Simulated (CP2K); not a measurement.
**Energy of MgTe along an even scaling of the cell**

System: MgTe (2 atoms in the cell).
Method: Kohn-Sham DFT of a periodic cell, LDA, GTH-PADE with UZH-TZVP basis, no spin polarisation (CP2K 2026.2).

The 6 runs differ only in the geometry, by an even scaling of the cell at fixed fractional positions. The structure derives from a Materials Project entry.

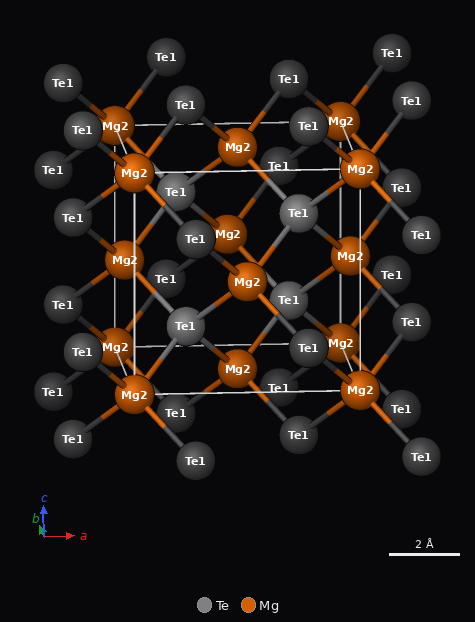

Figure 1. The structure of run 4 (ball-and-stick view of the cell 4 times as large as that of the calculation, set on its symmetry axes, seen at an oblique angle; neighbours outside the cell are drawn fainter; atoms are numbered from 1 in the order of the input). An atom can appear more than once, as a periodic image.

## Input of run 4
```
&GLOBAL
  PROJECT mgte_eos
  RUN_TYPE ENERGY_FORCE
  PRINT_LEVEL LOW
&END GLOBAL
&FORCE_EVAL
  METHOD QS
  STRESS_TENSOR ANALYTICAL
  &DFT
    BASIS_SET_FILE_NAME BASIS_MOLOPT_UZH
    POTENTIAL_FILE_NAME GTH_POTENTIALS
    WFN_RESTART_FILE_NAME previous-RESTART.kp
    &MGRID
      CUTOFF 1400
      REL_CUTOFF 60
      NGRIDS 5
    &END MGRID
    &QS
      METHOD GPW
      EPS_DEFAULT 1.0E-10
    &END QS
    &KPOINTS
      SCHEME MONKHORST-PACK 7 7 7
      GAMMA_CENTERED T
      SYMMETRY T
      SYMMETRY_BACKEND SPGLIB
    &END KPOINTS
    &SCF
      SCF_GUESS RESTART
      EPS_SCF 1.0E-6
      MAX_SCF 100
      ADDED_MOS 10
      CHOLESKY OFF
      EPS_EIGVAL 1.0E-7
      &DIAGONALIZATION ON
        ALGORITHM STANDARD
      &END DIAGONALIZATION
      &MIXING ON
        METHOD BROYDEN_MIXING
        ALPHA 0.4
        BETA 1.5
        NBUFFER 8
      &END MIXING
      &SMEAR ON
        METHOD FERMI_DIRAC
        ELECTRONIC_TEMPERATURE [K] 116.045
      &END SMEAR
    &END SCF
    &XC
      &XC_FUNCTIONAL
        &LDA_X
        &END LDA_X
        &LDA_C_PW
        &END LDA_C_PW
      &END XC_FUNCTIONAL
    &END XC
    &PRINT
      &KPOINTS ON
      &END KPOINTS
      &MULLIKEN ON
      &END MULLIKEN
      &MO ON
        ENERGIES T
        OCCUPATION_NUMBERS T
        &EACH
          QS_SCF 0
        &END EACH
        ADD_LAST NUMERIC
      &END MO
    &END PRINT
  &END DFT
  &SUBSYS
    &CELL
      ABC 4.6010072311 4.6010072311 4.6010072311
      ALPHA_BETA_GAMMA 59.9999999996 59.9999999993 59.9999999993
      PERIODIC XYZ
    &END CELL
    &COORD
      SCALED
      Te  0.2500000000 0.2500000000 0.2500000000
      Mg  0.0000000000 0.0000000000 0.0000000000
    &END COORD
    &KIND Te
      BASIS_SET TZVP-MOLOPT-PBE-GTH-q6
      POTENTIAL GTH-PADE-q6
    &END KIND
    &KIND Mg
      BASIS_SET TZVP-MOLOPT-PBE-GTH-q10
      POTENTIAL GTH-PADE-q10
    &END KIND
    &PRINT
      &ATOMIC_COORDINATES ON
      &END ATOMIC_COORDINATES
      &CELL ON
      &END CELL
      &SYMMETRY ON
      &END SYMMETRY
    &END PRINT
  &END SUBSYS
  &PRINT
    &FORCES ON
    &END FORCES
    &STRESS_TENSOR ON
    &END STRESS_TENSOR
  &END PRINT
&END FORCE_EVAL
```

Command:
```bash
OMP_NUM_THREADS=1 cp2k.psmp -i mgte_eos.inp -o mgte_eos.out
```

Run 2 has the same physical settings and fractional positions; its lattice vectors (Å) are:
```
   4.508962    0.000000    0.000000
   2.254481    3.904876    0.000000
   2.254481    1.301625    3.681552
```

## Results, with one run withheld

```tsv
run	volume per atom (Å³)	free energy per atom, from the lowest run given (meV)	pressure (GPa)	gap on the mesh (eV)
1	31.735	6.71	1.65	2.36
2	32.410	?	?	?
3	33.086	0.00	−0.01	2.16
4	34.436	5.91	−1.35	1.99
5	35.111	12.82	−1.92	1.91
6	35.787	22.01	−2.44	1.83
```

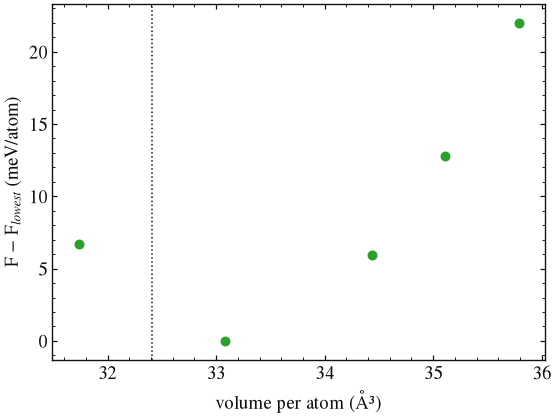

Figure 2. Free energy per atom of the runs given; the dotted line marks run 2.

Estimate the energy of run 2 from the others.

A cubic polynomial in V^(−2/3) (the Birch–Murnaghan form), fitted to the 5 runs given, misses them by under 0.01 meV per atom. With x = V^(−2/3) − 0.09532 Å⁻², it reads F = 2.6676 − 3095.1 x + 8.9503e+05 x² + 1.3742e+06 x³ (meV per atom). At run 2 it gives 1.60 meV per atom, and the run itself gives 1.60. The slope of the fit gives a pressure −dF/dV of 0.78 GPa there, and the run prints 0.78 GPa. The fit has its minimum at 33.079 Å³ per atom, where V d²F/dV² gives 36.6 GPa: the bulk modulus at this level, since symmetry fixes the shape and the positions. The gap on the mesh goes, without turning, from 2.36 eV in run 1 to 1.83 eV in run 6; run 2 has 2.26 eV. These are gaps of this functional on this mesh, which can miss the band edges; they aren't the measured gap.

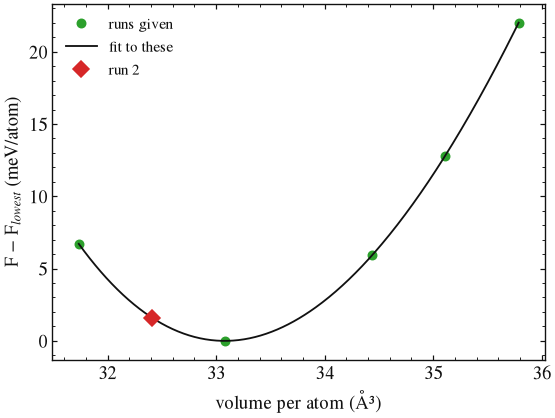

Figure 3. The fit and the withheld run.

## Some lines of the output (run 2)
```
[...]
 MO| Band gap:            0.134845 a.u.          3.669308 eV
 MO| Band gap:            0.170337 a.u.          4.635113 eV
 MO| Band gap:            0.180423 a.u.          4.909550 eV
 MO| Band gap:            0.170108 a.u.          4.628887 eV
 MO| Band gap:            0.177213 a.u.          4.822220 eV
 MO| Band gap:            0.183813 a.u.          5.001796 eV
 MO| Band gap:            0.167428 a.u.          4.555957 eV
 MO| Band gap:            0.163187 a.u.          4.440548 eV
 MO| Band gap:            0.201640 a.u.          5.486906 eV
 MO| Band gap:            0.216430 a.u.          5.889352 eV
 MO| Band gap:            0.230727 a.u.          6.278404 eV
 MO| Band gap:            0.212583 a.u.          5.784688 eV
 MO| Band gap:            0.187761 a.u.          5.109232 eV
 MO| Band gap:            0.134806 a.u.          3.668256 eV
```

Run times: 6 timed runs behind this (LDA single point; inputs of 2 atoms) took 12 to 14 s of wall time each (median 13 s), on one thread of Intel Xeon Platinum 8488C (Sapphire Rapids). The hosts were shared with other jobs, which can slow a run.
